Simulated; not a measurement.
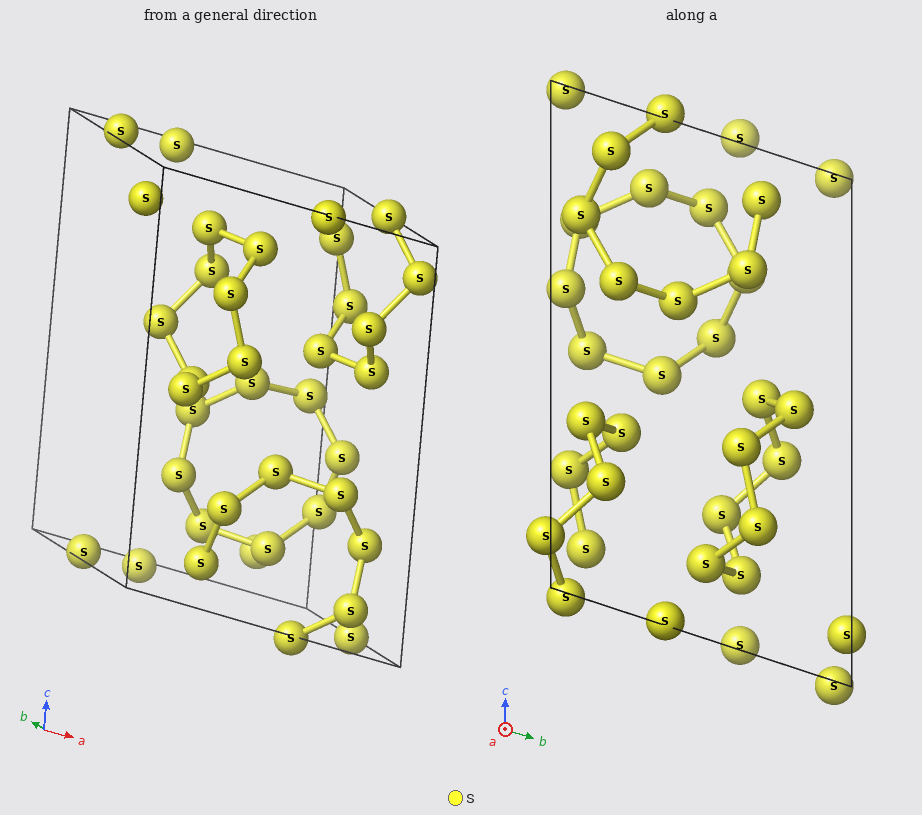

This ball-and-stick model is shown from a general direction and along the a axis. The parallelepiped is the unit cell.

The lattice constants are a = 8.210 Å, b = 8.210 Å, c = 13.280 Å, α = 104.31°, β = 104.31°, γ = 101.55°.

Bond cut-offs: S–S up to 2.44 Å (cut-off distances).

The composition is S.

**State the lattice type.**

Face-centred orthorhombic.

**To which atoms is each S bonded?**

Two S in a bent arrangement at about 2.0 Å.

**What extended units do the bonds make?**

The bonds build separate S8 groups.

Its origin is a structure as deposited in the Crystallography Open Database. What is shown is the relaxed result from the program, DFT r2SCAN+D3(BJ), scalar-relativistic, plane waves, PAW.

Run time: the r2SCAN+D3(BJ) cell relaxation behind this took 3.6 min of wall time on 8 threads of Intel Xeon Platinum 8488C (Sapphire Rapids). Shared host; development build.
